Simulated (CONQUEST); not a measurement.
Molecular dynamics, with input and output: CdI$_{2}$ (part 1 of 4)

- system: CdI$_{2}$ (P1, 6 atoms in the cell)
- method: Kohn-Sham DFT of a periodic cell, LDA, PseudoDojo NC LDA, spin-polarised (CONQUEST 1.3)

The structure derives from an entry of the Crystallography Open Database.

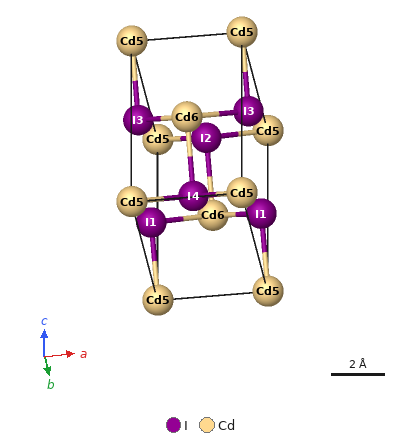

Fig. 1: The structure as given in the input (ball-and-stick view of the cell of the calculation, seen at an oblique angle; atoms are numbered from 1 in the order of the input).

## Input
```
IO.Title CdI2
IO.Coordinates coords.dat
IO.FractionalAtomicCoords T
IO.Iprint 2
IO.Iprint_init 1
General.NumberOfSpecies 3
General.PseudopotentialType hamann
General.DistanceUnits A
AtomMove.TypeOfRun md
Grid.GridCutoff 80
DM.SolutionMethod diagon
Diag.MPMesh T
Diag.GammaCentred T
Diag.MPMeshX 5
Diag.MPMeshY 4
Diag.MPMeshZ 3
Diag.kT 0.00036749
minE.SCTolerance 1e-5
SC.MaxIters 100
IO.AtomChargeOutput T
Spin.SpinPolarised T
Spin.FixSpin F
SC.LinearMixingFactor 0.3
SC.MaxPulay 8
General.NeutralAtom F
AtomMove.NumSteps 20
AtomMove.WriteExtXYZ T
AtomMove.OutputFreq 1
AtomMove.WriteXSF F
AtomMove.IonTemperature 600
AtomMove.Timestep 2
MD.Ensemble nve
General.RNGSeed 551
%block ChemicalSpeciesLabel
1 126.900 I_1
2 126.900 I_2
3 112.410 Cd
%endblock
%block I_1
Atom.SpinNeUp 3.7500
Atom.SpinNeDn 3.2500
%endblock
%block I_2
Atom.SpinNeUp 3.2500
Atom.SpinNeDn 3.7500
%endblock
%block Cd
Atom.SpinNeUp 10.0000
Atom.SpinNeDn 10.0000
%endblock
```

Run on 1 thread of Intel Xeon @ 2.50GHz (Skylake/Cascade Lake), 16 GiB of memory available, shared host.

Command:
```bash
Conquest
```

## The program's output
```
Simulation cell dimensions:     4.2440 A  x     6.8590 A  x     7.3508 A

      Atomic coordinates (A )
         Atom         X         Y         Z  Species
            1    0.0184    9.7392    4.6230        1
            2    4.0284    9.7392   11.5686        2
            3    0.0260    3.2673    9.2248        1
            4    4.0360    3.2673    2.2793        2
            5    0.0374   12.9407    0.0175        3
            6    4.0474   12.9407    6.9630        3

         Monkhorst-Pack mesh:   5 x   4 x   3 gamma-centred
        This calculation includes non-local pseudopotentials,
         with a maximum core radius of      6.76493762

    Job title: CdI2
    Job to be run: NVE MD run for    20 steps
      Initial ion temperature:   600.000K

    Ground state search:
      Support functions represented with PAO basis
      1:1 PAO to SF mapping
      Spin-polarised electrons; population difference free
      Solving for the K matrix using diagonalisation
      Using Fermi-Dirac smearing

    Integration grid size:     36 x   60 x   60

    Integration grid spacing:  0.118 A  x 0.114 A  x 0.123 A

    Number of species:  3
    --------------------------------------------------------
    |   #  mass (au)  Charge (e)  SF Rad (A )  NSF  Label  |
    --------------------------------------------------------
    |   1    126.900       7.000        3.675    8  I_1    |
    |   2    126.900       7.000        3.675    8  I_2    |
    |   3    112.410      20.000        3.798   16  Cd     |
    --------------------------------------------------------
          SCF tolerance:                 0.00001000
          SCF iterations:               100

    LibXC version:  6. 2. 2
    Using the LDA functional Slater exchange
    Using the LDA functional Perdew & Wang

           radial cut-off to be used is taken to be max PAO cut-off radius for this species:    6.503269

           greatest ang. mom. for making density from PAOs:  1

           radial cut-off to be used is taken to be max PAO cut-off radius for this species:    6.503269

           greatest ang. mom. for making density from PAOs:  1

           radial cut-off to be used is taken to be max PAO cut-off radius for this species:    6.764938

           greatest ang. mom. for making density from PAOs:  2
    Minimum blocs/proc is     2025. Maximum blocs/proc is     2025

         edge lengths of orthorhombic supercell:    8.019998   12.961631   13.891043 a.u.

         set_ewald: cartesian components of real-cell primitive translations vectors:

         vector no:  1:    8.019998    0.000000    0.000000
         vector no:  2:    0.000000   12.961631    0.000000
         vector no:  3:    0.000000    0.000000   13.891043

         volume of real-space cell:        1444.005284

         const_zeta_0:  0.142859067326E+01 const_zeta_1:  0.285718134653E+01
         const_phi_0:  0.519885262430E+01 const_phi_1:  0.521831401540E+01
         total charge:  0.680000000000E+02 mean-square charge:  0.166000000000E+03
         mean number density:  0.415510944985E-02 mean interparticle distance:  0.385871740720E+01

         cartesian components of reciprocal-space primitive vectors:

         basis vector no:  1:    0.783440    0.000000    0.000000
         basis vector no:  2:    0.000000    0.484753    0.000000
         basis vector no:  3:    0.000000    0.000000    0.452319

         radius of sphere inscribed in real-space cell:    4.009999

         no. of atoms in cell:    6

         lower bound on inter-particle separation:    4.009999

         run_mode:  0
 Ewald gamma:  0.445175988213E-01
 Ewald real_space cutoff distance:  0.246417562543E+02
 Ewald recip-space cutoff wavevector:  0.220196885875E+01

         set_ewald: Ewald Gaussian self-energy: -0.118563297043E+03 Ewald net-charge energy: -0.112989266330E+03

         integer limits for recip-space covering set:    2    4    4

         nos of partitions in cell edges:    1    2    2

         partition cell vectors:

         partition cell vector no:    1       8.019998    0.000000    0.000000
         partition cell vector no:    2       0.000000    6.480816    0.000000
         partition cell vector no:    3       0.000000    0.000000    6.945522

         diameter of sphere circumscribed round partition cell:   12.432281

        +++ ng_cover:       900
        +++ ncoverx, y, z:       9      10      10
        +++ nspanlx, y, z:       4       4       4
        +++ nx_origin, y, z:       1       1       1
    set_atom_dens: In set_atomic_density, electrons (spin=1):      34.000000000000
    set_atom_dens: In set_atomic_density, electrons (spin=2):      34.000000000000
 matrix_size & matrix_size_padH =           64          64

         ++++++ Ewald real-space energy:  0.356310248377E+02

         Ewald total energy: -0.179612303883E+03
    md_run: starting MD run with     20 steps
    init_md: MD ensemble is nve
    init_vel: initial kinetic energy is     600.000 K
    init_thermo: starting
    init_thermo: Thermostat type: none
    init_thermo: Extended system: F
    init_baro:Barostat type:   none
    init_baro:Extended system: F
      PulayMixSC: Starting Pulay mixing, A_up =  0.300 A_dn =  0.300
      PulayMixSC: Spin populations are to be relaxed.
          Harris-Foulkes Energy            :      -402.633154042797344 Ha
      PulayMixSC: Pulay iteration     1 residual:              0.16805E-02
          Harris-Foulkes Energy            :      -402.554898429766013 Ha
      PulayMixSC: Pulay iteration     2 residual:              0.89917E-03
          Harris-Foulkes Energy            :      -402.541984902002014 Ha
      PulayMixSC: Pulay iteration     3 residual:              0.48262E-03
          Harris-Foulkes Energy            :      -402.541966808718712 Ha
      PulayMixSC: Pulay iteration     4 residual:              0.82969E-04
          Harris-Foulkes Energy            :      -402.541969591939505 Ha
      PulayMixSC: Pulay iteration     5 residual:              0.33793E-04
          Harris-Foulkes Energy            :      -402.541949141878376 Ha
      PulayMixSC: Pulay iteration     6 residual:              0.85423E-05
      PulayMixSC: Reached SCF tolerance of  0.85423E-05 after      6 iterations
      | Number of electrons (u/d)=        34.000050       34.000050
      |* Harris-Foulkes energy   =      -402.541949141878376 Ha
      |* DFT total energy        =      -402.541948506161248 Ha

      force: Maximum force :        0.00585681(Ha/A ) on atom         2 in y direction
      force: Force Residual:        0.00476438 Ha/A
      force: Total stress:         -0.94250202     1.17838657    -0.93518206 GPa
      force: Average pressure:      0.23309917 GPa

      get_E_and_F: Change in energy during last step of electronic optimisation:  0.20450E-04

    MD step:      0 KE:         0.01710053 Ha IntEnergy:        -402.54194914 Ha TotalEnergy:        -402.52484861 Ha
    Ionic temperature       :    600.00000000 K
    write_md_data: starting

    md_run: iteration     1
    integrate_pt: first call
    update_pos_and_box: starting

         ++++++ Ewald real-space energy:  0.355806055838E+02

         Ewald total energy: -0.179705506782E+03
      PulayMixSC: Starting Pulay mixing, A_up =  0.300 A_dn =  0.300
      PulayMixSC: Spin populations are to be relaxed.
          Harris-Foulkes Energy            :      -402.542002649647088 Ha
      PulayMixSC: Pulay iteration     1 residual:              0.91550E-05
      PulayMixSC: reached SCF residual of  0.91550E-05 after      1 iterations
      | Number of electrons (u/d)=        34.000000       34.000000
      |* Harris-Foulkes energy   =      -402.542002649647088 Ha
      |* DFT total energy        =      -402.541999751836329 Ha

      force: Maximum force :        0.00844269(Ha/A ) on atom         6 in z direction
      force: Force Residual:        0.00567184 Ha/A
      force: Total stress:         -0.87496334     1.30140033    -0.82385777 GPa
      force: Average pressure:      0.13247359 GPa

      get_E_and_F: Change in energy during last step of electronic optimisation: -0.40254E+03
    integrate_pt: second call

    MD step:      1 KE:         0.01712277 Ha IntEnergy:        -402.54200265 Ha TotalEnergy:        -402.52487988 Ha
    Ionic temperature       :    600.78012116 K
    Maximum force:               0.00844269 Ha/A
    Force Residual:              0.00567184 Ha/A
    Energy change:              -0.00005351 Ha
    Conserved quantity H'   :   -402.52487988 Ha
    Components of conserved quantity
    Kinetic energy          :      0.01712277 Ha
    Potential energy        :   -402.54200265 Ha

      Simulation cell dimensions:     4.2440 A  x     6.8590 A  x     7.3508 A

      Atomic coordinates (A )
         Atom         X         Y         Z  Species
            1    0.0190    9.7326    4.6267        1
            2    4.0257    9.7302   11.5553        2
            3    0.0211    3.2668    9.2362        1
            4    4.0395    3.2683    2.2675        2
            5    0.0356   12.9395    0.0202        3
            6    4.0531   12.9587    6.9716        3
    get_T_and_KE: KE:     0.017123 Ha
    get_T_and_KE: T:    600.779038 K
    get_P_and_stress:  P:     0.365053 GPa
    get_P_and_stress: PV:     0.000000 Ha
    write_md_data: starting

    md_run: iteration     2
    integrate_pt: first call
    update_pos_and_box: starting

         ++++++ Ewald real-space energy:  0.355301714179E+02

         Ewald total energy: -0.179799433133E+03
      PulayMixSC: Starting Pulay mixing, A_up =  0.300 A_dn =  0.300
      PulayMixSC: Spin populations are to be relaxed.
          Harris-Foulkes Energy            :      -402.542012960502348 Ha
      PulayMixSC: Pulay iteration     1 residual:              0.85422E-05
      PulayMixSC: reached SCF residual of  0.85422E-05 after      1 iterations
      | Number of electrons (u/d)=        34.000000       34.000000
      |* Harris-Foulkes energy   =      -402.542012960502348 Ha
      |* DFT total energy        =      -402.542010974871687 Ha

      force: Maximum force :        0.00913254(Ha/A ) on atom         6 in z direction
      force: Force Residual:        0.00554320 Ha/A
      force: Total stress:         -0.86115171     1.32140939    -0.82690056 GPa
      force: Average pressure:      0.12221429 GPa

      get_E_and_F: Change in energy during last step of electronic optimisation: -0.40254E+03
    integrate_pt: second call

    MD step:      2 KE:         0.01707635 Ha IntEnergy:        -402.54201296 Ha TotalEnergy:        -402.52493661 Ha
    Ionic temperature       :    599.15143486 K
    Maximum force:               0.00913254 Ha/A
    Force Residual:              0.00554320 Ha/A
    Energy change:              -0.00001031 Ha
    Conserved quantity H'   :   -402.52493661 Ha
    Components of conserved quantity
    Kinetic energy          :      0.01707635 Ha
    Potential energy        :   -402.54201296 Ha

      Simulation cell dimensions:     4.2440 A  x     6.8590 A  x     7.3508 A

      Atomic coordinates (A )
         Atom         X         Y         Z  Species
            1    0.0196    9.7260    4.6304        1
            2    4.0230    9.7212   11.5421        2
            3    0.0163    3.2664    9.2475        1
            4    4.0431    3.2694    2.2558        2
            5    0.0338   12.9384    0.0228        3
            6    4.0587    0.0150    6.9801        3
    get_T_and_KE: KE:     0.017076 Ha
    get_T_and_KE: T:    599.147157 K
    get_P_and_stress:  P:     0.354162 GPa
    get_P_and_stress: PV:     0.000000 Ha
    write_md_data: starting

    md_run: iteration     3
    integrate_pt: first call
    update_pos_and_box: starting

         ++++++ Ewald real-space energy:  0.354798034627E+02

         Ewald total energy: -0.179893927554E+03
      PulayMixSC: Starting Pulay mixing, A_up =  0.300 A_dn =  0.300
      PulayMixSC: Spin populations are to be relaxed.
          Harris-Foulkes Energy            :      -402.541985569699023 Ha
      PulayMixSC: Pulay iteration     1 residual:              0.89766E-05
      PulayMixSC: reached SCF residual of  0.89766E-05 after      1 iterations
      | Number of electrons (u/d)=        34.000000       34.000000
      |* Harris-Foulkes energy   =      -402.541985569699023 Ha
      |* DFT total energy        =      -402.541981880852632 Ha

      force: Maximum force :        0.01036138(Ha/A ) on atom         6 in z direction
      force: Force Residual:        0.00597541 Ha/A
      force: Total stress:         -0.83953601     1.37774251    -0.77618252 GPa
      force: Average pressure:      0.07932534 GPa

      get_E_and_F: Change in energy during last step of electronic optimisation: -0.40254E+03
    integrate_pt: second call

    MD step:      3 KE:         0.01699106 Ha IntEnergy:        -402.54198557 Ha TotalEnergy:        -402.52499451 Ha
    Ionic temperature       :    596.15908763 K
    Maximum force:               0.01036138 Ha/A
    Force Residual:              0.00597541 Ha/A
    Energy change:               0.00002739 Ha
    Conserved quantity H'   :   -402.52499451 Ha
    Components of conserved quantity
    Kinetic energy          :      0.01699106 Ha
    Potential energy        :   -402.54198557 Ha

      Simulation cell dimensions:     4.2440 A  x     6.8590 A  x     7.3508 A

      Atomic coordinates (A )
         Atom         X         Y         Z  Species
            1    0.0202    9.7194    4.6341        1
            2    4.0203    9.7122   11.5290        2
            3    0.0114    3.2661    9.2589        1
            4    4.0467    3.2704    2.2442        2
            5    0.0320   12.9372    0.0254        3
            6    4.0643    0.0330    6.9884        3
    get_T_and_KE: KE:     0.016991 Ha
    get_T_and_KE: T:    596.155325 K
    get_P_and_stress:  P:     0.310115 GPa
    get_P_and_stress: PV:     0.000000 Ha
    write_md_data: starting

    md_run: iteration     4
    integrate_pt: first call
    update_pos_and_box: starting

         ++++++ Ewald real-space energy:  0.354295194402E+02

         Ewald total energy: -0.179988946452E+03
      PulayMixSC: Starting Pulay mixing, A_up =  0.300 A_dn =  0.300
      PulayMixSC: Spin populations are to be relaxed.
          Harris-Foulkes Energy            :      -402.541923294109836 Ha
      PulayMixSC: Pulay iteration     1 residual:              0.10536E-04
          Harris-Foulkes Energy            :      -402.541921581648865 Ha
      PulayMixSC: Pulay iteration     2 residual:              0.59665E-05
      PulayMixSC: Reached SCF tolerance of  0.59665E-05 after      2 iterations
      | Number of electrons (u/d)=        34.000014       34.000014
      |* Harris-Foulkes energy   =      -402.541921581648865 Ha
      |* DFT total energy        =      -402.541920792180917 Ha

      force: Maximum force :        0.00947491(Ha/A ) on atom         6 in z direction
      force: Force Residual:        0.00570671 Ha/A
      force: Total stress:         -0.82080524     1.38904430    -0.75887597 GPa
      force: Average pressure:      0.06354564 GPa

      get_E_and_F: Change in energy during last step of electronic optimisation:  0.17125E-05
    integrate_pt: second call

    MD step:      4 KE:         0.01688116 Ha IntEnergy:        -402.54192158 Ha TotalEnergy:        -402.52504042 Ha
    Ionic temperature       :    592.30288472 K
    Maximum force:               0.00947491 Ha/A
    Force Residual:              0.00570671 Ha/A
    Energy change:               0.00006399 Ha
    Conserved quantity H'   :   -402.52504042 Ha
    Components of conserved quantity
    Kinetic energy          :      0.01688116 Ha
    Potential energy        :   -402.54192158 Ha

      Simulation cell dimensions:     4.2440 A  x     6.8590 A  x     7.3508 A

      Atomic coordinates (A )
         Atom         X         Y         Z  Species
            1    0.0208    9.7127    4.6378        1
            2    4.0176    9.7031   11.5159        2
            3    0.0066    3.2657    9.2703        1
            4    4.0502    3.2715    2.2327        2
            5    0.0302   12.9361    0.0280        3
            6    4.0698    0.0510    6.9965        3
    get_T_and_KE: KE:     0.016881 Ha
    get_T_and_KE: T:    592.300430 K
    get_P_and_stress:  P:     0.292842 GPa
    get_P_and_stress: PV:     0.000000 Ha
    write_md_data: starting

    md_run: iteration     5
    integrate_pt: first call
    update_pos_and_box: starting

         ++++++ Ewald real-space energy:  0.353793706213E+02

         Ewald total energy: -0.180084382739E+03
      PulayMixSC: Starting Pulay mixing, A_up =  0.300 A_dn =  0.300
      PulayMixSC: Spin populations are to be relaxed.
          Harris-Foulkes Energy            :      -402.541828285451686 Ha
      PulayMixSC: Pulay iteration     1 residual:              0.90808E-05
      PulayMixSC: reached SCF residual of  0.90808E-05 after      1 iterations
      | Number of electrons (u/d)=        34.000000       34.000000
      |* Harris-Foulkes energy   =      -402.541828285451686 Ha
      |* DFT total energy        =      -402.541823443114708 Ha

      force: Maximum force :        0.01211041(Ha/A ) on atom         6 in z direction
      force: Force Residual:        0.00732735 Ha/A
      force: Total stress:         -0.80771427     1.43356676    -0.72807305 GPa
      force: Average pressure:      0.03407352 GPa

      get_E_and_F: Change in energy during last step of electronic optimisation: -0.40254E+03
    integrate_pt: second call
```
